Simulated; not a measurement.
# Two runs on Mo

System: Mo (Cmcm, 2 atoms in the cell).
Method of the first run: DFT PBEsol, scalar-relativistic, plane waves, PAW, no spin polarisation.

The structure derives from an entry of the Crystallography Open Database. Text and figures count atoms from 1; the logs count them from 0 in places.

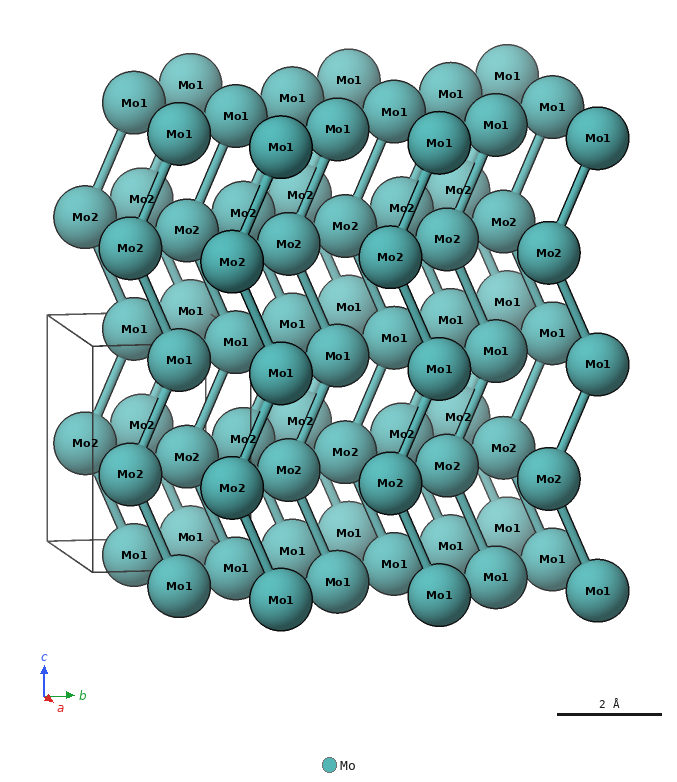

The input geometry (ball-and-stick view of the cell 2 times as large as that of the calculation, set on its symmetry axes, repeated 2 × 3 × 2, seen slightly off an axis; atoms are numbered from 1 in the order of the input). An atom can appear more than once, as a periodic image. Near neighbours in the periodic cell (some may lie outside the picture): Mo has 2 Mo at 2.41 Å.

### Input, the first run
```yaml
crystal:
  lattice:
    - [-1.5646534271, 1.5646534271, 1.5646534271]
    - [1.5646534271, -1.5646534271, 1.5646534271]
    - [3.1293068543, 3.1293068543, 0.0]
  atoms:
    - { symbol: Mo, position: [-0.0958678755, -0.0958678755, 0.0] }
    - { symbol: Mo, position: [0.5958678755, 0.5958678755, 0.5] }
basis:
  ecutwfc: 420
kpoints:
  mp_grid: { grid: [24, 24, 14] }
hamiltonian:
  xc: pbesol
scf:
  occupations: { method: gaussian, width: 0.15 }
output:
  forces: true
  stress: true
  eigenvalues: true
```

Command:
```bash
dft run input.yaml --threads 2 --pin off --max-ram 5120MiB --backend cpu --events-out ev --progress --plain --runs-dir out
```

Hardware: 2 threads of Arm Neoverse V1, 24 GiB of memory available, shared host.

### Output, shortened to warnings, some set-up lines, iterations and results (the first run)
```
Basis set: ecut = 420 eV, 609 PW (Γ), exchange–correlation on 40×40×60 points (8 copies of the dense FFT grid, shifted against one another)
Symmetry: 8 space group operations
k-points: 1256 of 8064
Initial density: superposition of atomic densities (neutral atoms: chi_scale 0, normalization atom), corrected by the library's trained network
[...]
SCF iter   1: F=—  HF=-9794.100645 eV  |F-HF|=—  |Δ(HF+E_count)|=         —  Δρ=1.09e-2  dr2=1.48e-2  ethr=1.77e-3  ⟨swp⟩=5.1  Hψ=101456  notcnv=0
SCF iter   2: F=—  HF=-9794.097385 eV  |F-HF|=—  |Δ(HF+E_count)|=   3.26e-3  Δρ=5.95e-3  dr2=4.39e-3  ethr=5.30e-5  ⟨swp⟩=1.2  Hψ=33342  notcnv=0
SCF iter   3: F=—  HF=-9794.096381 eV  |F-HF|=—  |Δ(HF+E_count)|=   1.00e-3  Δρ=4.64e-4  dr2=4.82e-5  ethr=1.57e-5  ⟨swp⟩=2.1  Hψ=29106  notcnv=0
SCF iter   4: F=—  HF=-9794.096386 eV  |F-HF|=—  |Δ(HF+E_count)|=   5.13e-6  Δρ=9.02e-5  dr2=9.21e-7  ethr=1.72e-7  ⟨swp⟩=2.1  Hψ=37031  notcnv=0
SCF iter   5: F=—  HF=-9794.096387 eV  |F-HF|=—  |Δ(HF+E_count)|=   1.79e-7  Δρ=2.48e-5  dr2=1.53e-7  ethr=3.29e-9  ⟨swp⟩=2.0  Hψ=37495  notcnv=0
SCF iter   6: F=-9794.096386 eV  HF=-9794.096386 eV  |F-HF|=1.50e-9  |Δ(HF+E_count)|=   4.93e-8  Δρ=5.23e-6  dr2=4.24e-9  ethr=3.57e-10  ⟨swp⟩=4.1  Hψ=77500  notcnv=0
SCF 1 converged in 6 iterations: F = -9794.096386 eV  dr2 = 4.24e-9
SCF converged after 6 iterations
Free energy (F): -9794.096386 eV
Harris-Foulkes:  -9794.096386 eV  (|F-HF|=1.50e-9)
Internal energy: -9794.082244 eV  (E = F + TS)
E sigma→0 (E₀):  -9794.089315 eV
Entropy (-TS):   -0.014142 eV (-7.071 meV/atom)
Fermi energy:    21.361049 eV
--- Per-component energies (eV) ---
  E_band       = -98.453830
  E_kinetic    = 887.990853
  E_local      = -1591.794564  (includes V_loc(G=0)·N_el)
  E_nonlocal   = 291.956818
  E_hartree    = 532.090150
  E_xc         = -366.103735
  E_vxc        = -458.686830  (∫ρ·V_xc dr)
  E_paw        = -6288.924115  (= ΣΔE_a)
  E_vpaw       = -292.098131  (= ΣTr[D̂ρ^β])
  E_aug_tail   = 0.000081  (compensation charges beyond the density's cutoff)
  E_ewald      = -3259.716331
  E_core_change = 0.418599  (= ΣΔE_core)
  E_smearing   = -0.014142  (= −TS)
  E_closure    = 0.000000  (closes the sum)
  Σ components = -9794.096386   (vs F -9794.096386, Δ=0.00e0)
--- Forces (eV/Å), atoms counted from 1 ---
  atom   1  Mo     0.00000000     0.00000000     2.39715666
  atom   2  Mo    -0.00000000    -0.00000000    -2.39715666
  max |Σ_I F_I| component: 3.47e-18 eV/Å
--- Stress (GPa, compression-positive) ---
       14.124210      14.602171       0.000000
       14.602171      14.124210       0.000000
        0.000000       0.000000       4.954058
  P = ⅓ Tr σ = 11.0675 GPa (110.675 kbar)
```

The input of the second run differs as follows (lines with − go, lines with + come):
```diff
-    - { symbol: Mo, position: [-0.0958678755, -0.0958678755, 0.0] }
-    - { symbol: Mo, position: [0.5958678755, 0.5958678755, 0.5] }
+    - { symbol: Mo, position: [0.0838843911, 0.0838843911, 0.0] }
+    - { symbol: Mo, position: [0.4161156089, 0.4161156089, 0.5] }
```

What does this change do to the results?

With the same functional and potentials, the second run lies 88.9 meV per atom lower. The pressure goes from 11.07 to 9.29 GPa. The largest force goes from 2.397 to 2.370 eV/Å. The number of SCF iterations is the same.

### Output, shortened to warnings, some set-up lines, iterations and results (the second run)
```
Basis set: ecut = 420 eV, 609 PW (Γ), exchange–correlation on 40×40×60 points (8 copies of the dense FFT grid, shifted against one another)
Symmetry: 8 space group operations
k-points: 1256 of 8064
Initial density: superposition of atomic densities (neutral atoms: chi_scale 0, normalization atom), corrected by the library's trained network
[...]
SCF iter   1: F=—  HF=-9794.277319 eV  |F-HF|=—  |Δ(HF+E_count)|=         —  Δρ=8.95e-3  dr2=1.08e-2  ethr=1.77e-3  ⟨swp⟩=5.1  Hψ=100704  notcnv=0
SCF iter   2: F=—  HF=-9794.274856 eV  |F-HF|=—  |Δ(HF+E_count)|=   2.46e-3  Δρ=4.91e-3  dr2=3.21e-3  ethr=3.87e-5  ⟨swp⟩=1.2  Hψ=33704  notcnv=0
SCF iter   3: F=—  HF=-9794.274106 eV  |F-HF|=—  |Δ(HF+E_count)|=   7.49e-4  Δρ=4.31e-4  dr2=4.53e-5  ethr=1.15e-5  ⟨swp⟩=2.0  Hψ=29116  notcnv=0
SCF iter   4: F=—  HF=-9794.274109 eV  |F-HF|=—  |Δ(HF+E_count)|=   2.72e-6  Δρ=7.92e-5  dr2=5.78e-7  ethr=1.62e-7  ⟨swp⟩=2.1  Hψ=37667  notcnv=0
SCF iter   5: F=—  HF=-9794.274109 eV  |F-HF|=—  |Δ(HF+E_count)|=   3.06e-7  Δρ=2.19e-5  dr2=1.12e-7  ethr=2.06e-9  ⟨swp⟩=2.2  Hψ=39307  notcnv=0
SCF iter   6: F=-9794.274109 eV  HF=-9794.274109 eV  |F-HF|=2.19e-9  |Δ(HF+E_count)|=   3.39e-8  Δρ=4.60e-6  dr2=3.96e-9  ethr=3.57e-10  ⟨swp⟩=4.1  Hψ=71883  notcnv=0
SCF 1 converged in 6 iterations: F = -9794.274109 eV  dr2 = 3.96e-9
SCF converged after 6 iterations
Free energy (F): -9794.274109 eV
Harris-Foulkes:  -9794.274109 eV  (|F-HF|=2.19e-9)
Internal energy: -9794.257556 eV  (E = F + TS)
E sigma→0 (E₀):  -9794.265833 eV
Entropy (-TS):   -0.016554 eV (-8.277 meV/atom)
Fermi energy:    21.344999 eV
--- Per-component energies (eV) ---
  E_band       = -98.301494
  E_kinetic    = 887.172916
  E_local      = -1581.512552  (includes V_loc(G=0)·N_el)
  E_nonlocal   = 291.437227
  E_hartree    = 527.459116
  E_xc         = -365.990590
  E_vxc        = -458.531521  (∫ρ·V_xc dr)
  E_paw        = -6288.697610  (= ΣΔE_a)
  E_vpaw       = -291.783824  (= ΣTr[D̂ρ^β])
  E_aug_tail   = 0.000081  (compensation charges beyond the density's cutoff)
  E_ewald      = -3264.544743
  E_core_change = 0.418599  (= ΣΔE_core)
  E_smearing   = -0.016554  (= −TS)
  E_closure    = 0.000000  (closes the sum)
  Σ components = -9794.274109   (vs F -9794.274109, Δ=0.00e0)
--- Forces (eV/Å), atoms counted from 1 ---
  atom   1  Mo    -0.00000000    -0.00000000    -2.36997632
  atom   2  Mo     0.00000000    -0.00000000     2.36997632
  max |Σ_I F_I| component: 4.44e-16 eV/Å
--- Stress (GPa, compression-positive) ---
       11.086906      11.862965       0.000000
       11.862965      11.086906      -0.000000
        0.000000       0.000000       5.708999
  P = ⅓ Tr σ = 9.2943 GPa (92.943 kbar)
```

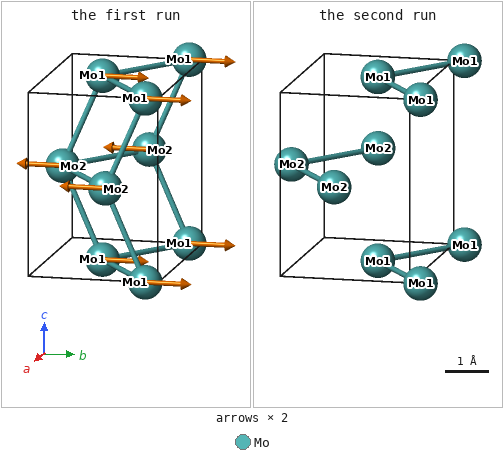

The two input geometries at one scale (ball-and-stick view of the cell 2 times as large as that of the calculation, set on its symmetry axes, seen slightly off an axis). The orange arrows on the first give the shifts of the atoms relative to the cell, with their mean removed, magnified 2 times. The largest moves, 0.56 Å, are those of Mo1 and Mo2. (The mean shift of all atoms is removed.) The lattice vectors keep their values. Among the contacts that change: Mo1–Mo2 3.095 → 2.445 Å.

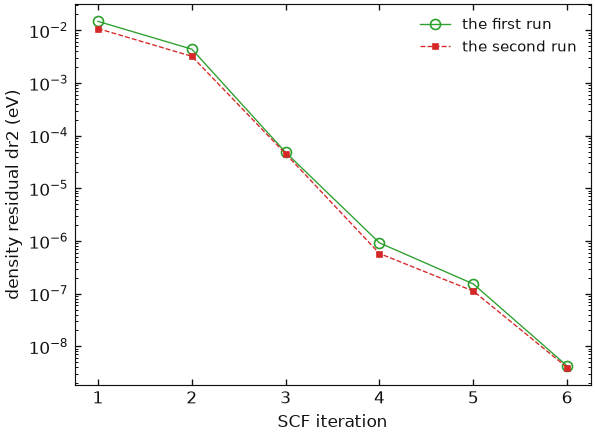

Convergence of the two runs: density residual dr2 against the SCF iteration. The first run takes 6 iterations in all, and the second run takes 6.

### The two runs side by side

```csv
quantity,the first run,the second run
outcome,converged,converged
free energy per atom (eV),−4897.0482,−4897.1371
"energy per atom, smearing taken to zero (eV)",−4897.0447,−4897.1329
gap on the mesh (eV),0.00,0.00
pressure (GPa),11.07,9.29
largest force (eV/Å),2.397,2.370
SCF iterations,6,6
irreducible k-points,1256,1256
plane waves at Γ,609,609
wall time (shared host),20 s,20 s
```

For the second run: The cell is under a pressure of 9.3 GPa at this level, so it is not at its volume of zero pressure.
